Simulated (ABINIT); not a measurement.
Optical-spectrum calculation, with input and output: SrSi (part 2 of 2)

The same run, continued: SrSi (4 atoms in the cell); Kohn-Sham DFT of a periodic cell, PBEsol, PseudoDojo NC SR PBEsol v0.4.1 standard, no spin polarisation (ABINIT 10.8.3); cutoff 761.92 eV, 8×8×8 k-mesh, fermi-dirac of 0.05 eV. The structure derives from an entry of the Crystallography Open Database.

Geometry of the input (Å; fractional positions):
```
2.4150  -5.6650  0.0000
2.4150  5.6650  0.0000
0.0000  0.0000  4.0400
Sr 0.3600  0.6400  0.2500
Sr 0.6400  0.3600  0.7500
Si 0.0660  0.9340  0.2500
Si 0.9340  0.0660  0.7500
```

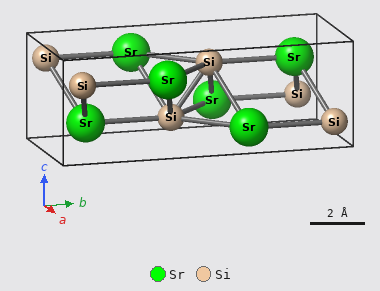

*The input geometry (ball-and-stick view of the cell 2 times as large as that of the calculation, set on its symmetry axes, seen slightly off an axis). An atom can appear more than once, as a periodic image.*

The program's output, continued:
```
--- !ResultsGS
iteration_state: {dtset: 1, }
comment   : Summary of ground state results
lattice_vectors:
- [  4.5636886, -10.7052985,   0.0000000, ]
- [  4.5636886,  10.7052985,   0.0000000, ]
- [  0.0000000,   0.0000000,   7.6344935, ]
lattice_lengths: [  11.63747,   11.63747,    7.63449, ]
lattice_angles: [ 90.000,  90.000, 133.823, ] # degrees, (23, 13, 12)
lattice_volume:   7.4597627E+02
convergence: {deltae: -4.832E-13, res2:  5.311E-13, residm:  1.888E-04, diffor: null, }
etotal    :  -7.69376438E+01
entropy   :   0.00000000E+00
fermie    :   2.29671114E-01
cartesian_stress_tensor: # hartree/bohr^3
- [  6.95352314E-05,   0.00000000E+00,   0.00000000E+00, ]
- [  0.00000000E+00,   6.53488158E-05,   0.00000000E+00, ]
- [  0.00000000E+00,   0.00000000E+00,   6.57378864E-05, ]
pressure_GPa:  -1.9675E+00
xred      :
- [  3.6000E-01,   6.4000E-01,   2.5000E-01, Sr]
- [  6.4000E-01,   3.6000E-01,   7.5000E-01, Sr]
- [  6.6000E-02,   9.3400E-01,   2.5000E-01, Si]
- [  9.3400E-01,   6.6000E-02,   7.5000E-01, Si]
cartesian_forces: # hartree/bohr
- [ -1.51887182E-19,  -1.99233184E-03,   5.16642591E-32, ]
- [  1.51887182E-19,   1.99233184E-03,  -1.54992777E-31, ]
- [ -3.12023182E-20,   5.38723889E-03,   5.16642591E-32, ]
- [  3.12023182E-20,  -5.38723889E-03,   5.16642591E-32, ]
force_length_stats: {min:   1.99233184E-03, max:   5.38723889E-03, mean:   3.68978537E-03, }
...

 Integrated electronic density in atomic spheres:
 ------------------------------------------------
 Atom  Sphere_radius  Integrated_density
    1        2.00000          6.74601645
    2        2.00000          6.74601645
    3        2.00000          1.67716056
    4        2.00000          1.67716056
================================================================================

 ----iterations are completed or convergence reached----

 Mean square residual over all n,k,spin=   59.891E-08; max=  18.878E-05
 reduced coordinates (array xred) for    4 atoms
       0.360000000000      0.640000000000      0.250000000000
       0.640000000000      0.360000000000      0.750000000000
       0.066000000000      0.934000000000      0.250000000000
       0.934000000000      0.066000000000      0.750000000000
 rms dE/dt=  3.5501E-02; max dE/dt=  5.7672E-02; dE/dt below (all hartree)
    1      -0.021328507088      0.021328507088      0.000000000000
    2       0.021328507088     -0.021328507088      0.000000000000
    3       0.057672000478     -0.057672000478      0.000000000000
    4      -0.057672000478      0.057672000478      0.000000000000

 cartesian coordinates (angstrom) at end:
    1      2.41500000013411     1.58620000005310     1.01000000000000
    2      2.41500000013411    -1.58620000005310     3.03000000000000
    3      2.41500000013411     4.91722000016462     1.01000000000000
    4      2.41500000013411    -4.91722000016462     3.03000000000000

 cartesian forces (hartree/bohr) at end:
    1     -0.00000000000000    -0.00199233184206     0.00000000000000
    2      0.00000000000000     0.00199233184206    -0.00000000000000
    3     -0.00000000000000     0.00538723889472     0.00000000000000
    4      0.00000000000000    -0.00538723889472     0.00000000000000
 frms,max,avg= 2.3449140E-03 5.3872389E-03   0.000E+00  0.000E+00  0.000E+00 h/b

 cartesian forces (eV/Angstrom) at end:
    1     -0.00000000000000    -0.10244982248698     0.00000000000000
    2      0.00000000000000     0.10244982248698    -0.00000000000000
    3     -0.00000000000000     0.27702296214324     0.00000000000000
    4      0.00000000000000    -0.27702296214324     0.00000000000000
 frms,max,avg= 1.2058032E-01 2.7702296E-01   0.000E+00  0.000E+00  0.000E+00 e/A
 length scales= 11.637468351234 11.637468351234  7.634493548667 bohr
              =  6.158283039900  6.158283039900  4.040000000000 angstroms
 Fermi (or HOMO) energy (hartree) =   0.22967   Average Vxc (hartree)=  -0.34090
 Eigenvalues (hartree) for nkpt= 105  k points:
 kpt#   1, nband= 18, wtk=  0.00195, kpt=  0.0000  0.0000  0.0000 (reduced coord)
  -1.07157   -1.06975   -0.42103   -0.41360   -0.41112   -0.41056   -0.40653   -0.40491
  -0.12427    0.03884    0.14744    0.15201    0.16908    0.21613    0.26740    0.26760
   0.32301    0.34054
      occupation numbers for kpt#   1
   2.00000    2.00000    2.00000    2.00000    2.00000    2.00000    2.00000    2.00000
   2.00000    2.00000    2.00000    2.00000    2.00000    1.99874    0.00000    0.00000
   0.00000    0.00000
 prteigrs : prtvol=0 or 1, do not print more k-points.

--- !EnergyTerms
iteration_state     : {dtset: 1, }
comment             : Components of total free energy in Hartree
kinetic             :  2.13688658204603E+01
hartree             :  1.17615074932280E+01
xc                  : -1.96929806524005E+01
Ewald energy        : -5.44515881501247E+01
psp_core            :  1.52610106157481E+00
local_psp           : -4.89108356500927E+01
non_local_psp       :  1.14617560593946E+01
internal            : -7.69371740179603E+01
'-kT*entropy'       : -4.69817699130661E-04
total_energy        : -7.69376438356595E+01
total_energy_eV     : -2.09357994326785E+03
band_energy         : -8.10614015862601E+00
...

 Cartesian components of stress tensor (hartree/bohr^3)
  sigma(1 1)=  6.95352314E-05  sigma(3 2)=  0.00000000E+00
  sigma(2 2)=  6.53488158E-05  sigma(3 1)=  0.00000000E+00
  sigma(3 3)=  6.57378864E-05  sigma(2 1)=  0.00000000E+00

-Cartesian components of stress tensor (GPa)         [Pressure= -1.9675E+00 GPa]
- sigma(1 1)=  2.04579714E+00  sigma(3 2)=  0.00000000E+00
- sigma(2 2)=  1.92262854E+00  sigma(3 1)=  0.00000000E+00
- sigma(3 3)=  1.93407539E+00  sigma(2 1)=  0.00000000E+00

================================================================================
== DATASET  2 ==================================================================

--- !DatasetInfo
iteration_state: {dtset: 2, }
dimensions: {natom: 4, nkpt: 105, mband: 26, nsppol: 1, nspinor: 1, nspden: 1, mpw: 5336, }
cutoff_energies: {ecut:  28.0, pawecutdg:  -1.0, }
electrons: {nelect:   2.80000000E+01, charge:   0.00000000E+00, occopt:   3.00000000E+00, tsmear:   1.83746611E-03, }
meta: {optdriver: 0, ionmov: 0, optcell: 0, iscf: -3, paral_kgb: 0, }
...

 mkfilename : getden/=0, take file _DEN from output of DATASET   1.

 Real(R)+Recip(G) space primitive vectors, cartesian coordinates (Bohr,Bohr^-1):
 R(1)=  4.5636886-10.7052985  0.0000000  G(1)=  0.1095605 -0.0467058  0.0000000
 R(2)=  4.5636886 10.7052985  0.0000000  G(2)=  0.1095605  0.0467058  0.0000000
 R(3)=  0.0000000  0.0000000  7.6344935  G(3)=  0.0000000  0.0000000  0.1309845
 Unit cell volume ucvol=  7.4597627E+02 bohr^3
 Angles (23,13,12)=  9.00000000E+01  9.00000000E+01  1.33822717E+02 degrees

 getcut: wavevector=  0.0000  0.0000  0.0000  ngfft=  60  60  40
         ecut(hartree)=     28.000   => boxcut(ratio)=   2.16457
--------------------------------------------------------------------------------

================================================================================

--- !BeginCycle
iteration_state: {dtset: 2, }
solver: {iscf: -3, nstep: 120, nline: 4, wfoptalg: 0, }
tolerances: {tolwfr: 1.00E-12, }
...

     iter   Etot(hartree)      deltaE(h)  residm     vres2
 Non-SCF case, kpt    1 (  0.00000  0.00000  0.00000), residuals and eigenvalues=
  2.84E-13  1.74E-13  9.17E-13  2.73E-13  3.51E-13  4.94E-13  9.81E-13  2.76E-13
  7.64E-13  6.52E-13  7.71E-13  9.97E-13  4.19E-13  3.80E-13  5.73E-13  5.56E-13
  6.15E-13  5.72E-13  7.19E-13  5.41E-13  8.60E-13  7.48E-13  9.35E-13  7.51E-13
  4.54E-09  1.08E-05
 -1.0716E+00 -1.0697E+00 -4.2103E-01 -4.1360E-01 -4.1112E-01 -4.1056E-01
 -4.0653E-01 -4.0491E-01 -1.2427E-01  3.8836E-02  1.4744E-01  1.5201E-01
  1.6908E-01  2.1613E-01  2.6740E-01  2.6760E-01  3.2301E-01  3.4050E-01
  3.5418E-01  3.6697E-01  3.7441E-01  3.7652E-01  3.8316E-01  3.8478E-01
  4.2698E-01  4.5908E-01
 prteigrs : prtvol=0 or 1, do not print more k-points.

--- !ResultsGS
iteration_state: {dtset: 2, }
comment   : Summary of ground state results
lattice_vectors:
- [  4.5636886, -10.7052985,   0.0000000, ]
- [  4.5636886,  10.7052985,   0.0000000, ]
- [  0.0000000,   0.0000000,   7.6344935, ]
lattice_lengths: [  11.63747,   11.63747,    7.63449, ]
lattice_angles: [ 90.000,  90.000, 133.823, ] # degrees, (23, 13, 12)
lattice_volume:   7.4597627E+02
convergence: {deltae:  0.000E+00, res2:  0.000E+00, residm:  9.989E-13, diffor:  0.000E+00, }
etotal    :  -7.69376438E+01
entropy   :   0.00000000E+00
fermie    :   2.29671114E-01
cartesian_stress_tensor: null
pressure_GPa: null
xred      :
- [  3.6000E-01,   6.4000E-01,   2.5000E-01, Sr]
- [  6.4000E-01,   3.6000E-01,   7.5000E-01, Sr]
- [  6.6000E-02,   9.3400E-01,   2.5000E-01, Si]
- [  9.3400E-01,   6.6000E-02,   7.5000E-01, Si]
cartesian_forces: null
force_length_stats: {min: null, max: null, mean: null, }
...

 Integrated electronic density in atomic spheres:
 ------------------------------------------------
 Atom  Sphere_radius  Integrated_density
    1        2.00000          6.74601639
    2        2.00000          6.74601639
    3        2.00000          1.67716061
    4        2.00000          1.67716061
================================================================================

 ----iterations are completed or convergence reached----

 Mean square residual over all n,k,spin=   54.611E-14; max=  99.890E-14
 reduced coordinates (array xred) for    4 atoms
       0.360000000000      0.640000000000      0.250000000000
       0.640000000000      0.360000000000      0.750000000000
       0.066000000000      0.934000000000      0.250000000000
       0.934000000000      0.066000000000      0.750000000000

 cartesian coordinates (angstrom) at end:
    1      2.41500000013411     1.58620000005310     1.01000000000000
    2      2.41500000013411    -1.58620000005310     3.03000000000000
    3      2.41500000013411     4.91722000016462     1.01000000000000
    4      2.41500000013411    -4.91722000016462     3.03000000000000
 length scales= 11.637468351234 11.637468351234  7.634493548667 bohr
              =  6.158283039900  6.158283039900  4.040000000000 angstroms
 Eigenvalues (hartree) for nkpt= 105  k points:
 kpt#   1, nband= 26, wtk=  0.00195, kpt=  0.0000  0.0000  0.0000 (reduced coord)
  -1.07157   -1.06975   -0.42103   -0.41360   -0.41112   -0.41056   -0.40653   -0.40491
  -0.12427    0.03884    0.14744    0.15201    0.16908    0.21613    0.26740    0.26760
   0.32301    0.34050    0.35418    0.36697    0.37441    0.37652    0.38316    0.38478
   0.42698    0.45908
      occupation numbers for kpt#   1
   2.00000    2.00000    2.00000    2.00000    2.00000    2.00000    2.00000    2.00000
   2.00000    2.00000    2.00000    2.00000    2.00000    1.99874    0.00000    0.00000
   0.00000    0.00000    0.00000    0.00000    0.00000    0.00000    0.00000    0.00000
   0.00000    0.00000
 prteigrs : prtvol=0 or 1, do not print more k-points.

--- !EnergyTerms
iteration_state     : {dtset: 2, }
comment             : Components of total free energy in Hartree
kinetic             :  2.13688654583855E+01
hartree             :  1.17615074932280E+01
xc                  : -1.96929806524005E+01
Ewald energy        : -5.44515881501247E+01
psp_core            :  1.52610106157481E+00
local_psp           : -4.89108356500927E+01
non_local_psp       :  1.14617560136397E+01
internal            : -7.69371744257899E+01
'-kT*entropy'       : -4.69817718788238E-04
total_energy        : -7.69376442435087E+01
...

--- !EnergyTermsDC
iteration_state     : {dtset: 2, }
comment             : '"Double-counting" decomposition of free energy'
band_energy         : -8.10614014823549E+00
Ewald energy        : -5.44515881501247E+01
psp_core            :  1.52610106157481E+00
xc_dc               : -1.59055467811510E+01
internal            : -7.69371740179364E+01
'-kT*entropy'       : -4.69817718788238E-04
total_energy_dc     : -7.69376438356552E+01
...

================================================================================
== DATASET  3 ==================================================================

--- !DatasetInfo
iteration_state: {dtset: 3, }
dimensions: {natom: 4, nkpt: 105, mband: 22, nsppol: 1, nspinor: 1, nspden: 1, mpw: 5336, }
cutoff_energies: {ecut:  28.0, pawecutdg:  -1.0, }
electrons: {nelect:   2.80000000E+01, charge:   0.00000000E+00, occopt:   3.00000000E+00, tsmear:   1.83746611E-03, }
meta: {optdriver: 8, wfk_task: 7, }
...

 mkfilename : getwfk/=0, take file _WFK from output of DATASET   2.

--------------------------------------------------------------------------------

 Computation of velocity matrix elements (DDK)

 Parameters extracted from the Abinit header:
    ecut:     28.0
    nkpt:    512
    mband:   26
    nsppol:  1
    nspinor: 1
    useylm:  0
    inclvkb: 2
    bmin: 1, bmax: 26
    Computing diagonal and off-diagonal matrix elements
    Between band index bmin: 1, bmax: 26

== END DATASET(S) ==============================================================
================================================================================

 -outvars: echo values of variables after computation  --------
            acell      1.1637468351E+01  1.1637468351E+01  7.6344935487E+00 Bohr
           etotal1    -7.6937643836E+01
           etotal2    -7.6937643836E+01
           etotal3     0.0000000000E+00
            fcart1    -1.5188718173E-19 -1.9923318421E-03  5.1664259076E-32
                       1.5188718173E-19  1.9923318421E-03 -1.5499277723E-31
                      -3.1202318238E-20  5.3872388947E-03  5.1664259076E-32
                       3.1202318238E-20 -5.3872388947E-03  5.1664259076E-32
            fcart3     0.0000000000E+00  0.0000000000E+00  0.0000000000E+00
                       0.0000000000E+00  0.0000000000E+00  0.0000000000E+00
                       0.0000000000E+00  0.0000000000E+00  0.0000000000E+00
                       0.0000000000E+00  0.0000000000E+00  0.0000000000E+00
            rprim      3.9215475880E-01 -9.1989925820E-01  0.0000000000E+00
                       3.9215475880E-01  9.1989925820E-01  0.0000000000E+00
                       0.0000000000E+00  0.0000000000E+00  1.0000000000E+00
           strten1     6.9535231429E-05  6.5348815776E-05  6.5737886400E-05
                       0.0000000000E+00  0.0000000000E+00  0.0000000000E+00
           strten3     0.0000000000E+00  0.0000000000E+00  0.0000000000E+00
                       0.0000000000E+00  0.0000000000E+00  0.0000000000E+00
           xangst      2.4150000001E+00  1.5862000001E+00  1.0100000000E+00
                       2.4150000001E+00 -1.5862000001E+00  3.0300000000E+00
                       2.4150000001E+00  4.9172200002E+00  1.0100000000E+00
                       2.4150000001E+00 -4.9172200002E+00  3.0300000000E+00
             xred      3.6000000000E-01  6.4000000000E-01  2.5000000000E-01
                       6.4000000000E-01  3.6000000000E-01  7.5000000000E-01
                       6.6000000000E-02  9.3400000000E-01  2.5000000000E-01
                       9.3400000000E-01  6.6000000000E-02  7.5000000000E-01
 Calculation completed.
```

Results in brief:

```tsv
quantity	value
outcome	converged
space group (tolerance 0.01 Å)	Cmcm (63)
electrons treated	28
free energy	−2093.5799 eV
Fermi energy	6.250 eV
gap on the k-point mesh	none (metallic)
pressure	−1.97 GPa
largest force (length of the vector)	0.277 eV/Å
hardware	1 thread of Arm Neoverse V2, 112 GiB of memory available, shared host
wall time	15 min
peak memory	1.2 GiB
```

Points of doubt noted for this run: cutoff too low for stress; no intraband term.
